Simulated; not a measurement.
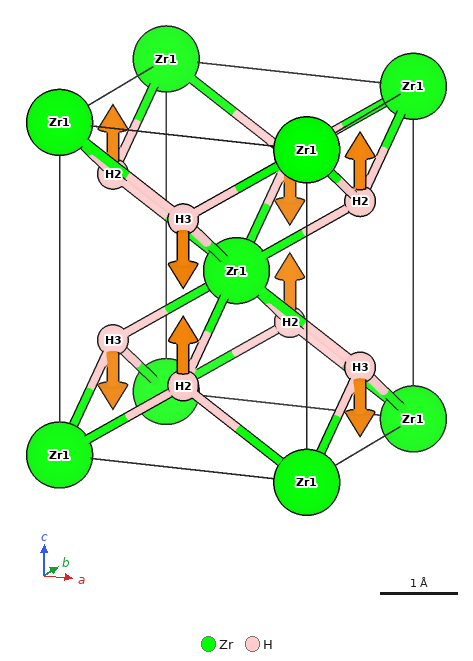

One vibrational mode of a crystal of ZrH$_{2}$ at the zone centre. The orange arrows are the displacements of the atoms (eigenvector over the root of the mass), of arbitrary overall length and sign. Style: ball-and-stick. Shown: the conventional cell (2 times the calculation's cell), slightly off an axis. Lengths and directions refer to the drawn axes.

Theory: DFT PBE, scalar-relativistic, plane waves, PAW.

Input
```yaml
crystal:
  lattice:
    - [-1.7561486804, 1.7561486804, 2.2450643422]
    - [1.7561486804, -1.7561486804, 2.2450643422]
    - [1.7561486804, 1.7561486804, -2.2450643422]
  atoms:
    - { symbol: Zr, position: [0.0, 0.0, 0.0] }
    - { symbol: H, position: [0.25, 0.75, 0.5] }
    - { symbol: H, position: [0.75, 0.25, 0.5] }
basis:
  ecutwfc: 420
kpoints:
  mp_grid: { grid: [18, 18, 18] }
hamiltonian:
  xc: pbe
scf:
  occupations: { method: fermi_dirac, width: 0.15 }
output:
  eigenvalues: true
phonons:
  method: dfpt
  eigenvectors: true
```

Run as
```bash
dft run input.yaml --threads 1 --pin off --max-ram 2560MiB --backend cpu --events-out ev --progress --plain --runs-dir out
```

The frequencies depend somewhat on the k-mesh and the smearing.

### Give the symmetry, activity and frequency of this mode.

This is the B₁g mode at 156.8 meV, the highest optical level, Raman-active by symmetry. The Zr atoms stay at rest; all motion is along c; atoms of one kind move against one another, with no net shift of their sublattice.

Timing: a run of the PBE phonon calculation behind this needed 1.9 min of wall time on one thread of Intel Xeon Platinum 8259CL (Skylake/Cascade Lake), with a peak memory of 1.1 GiB. The host was shared, and the program was a development build.
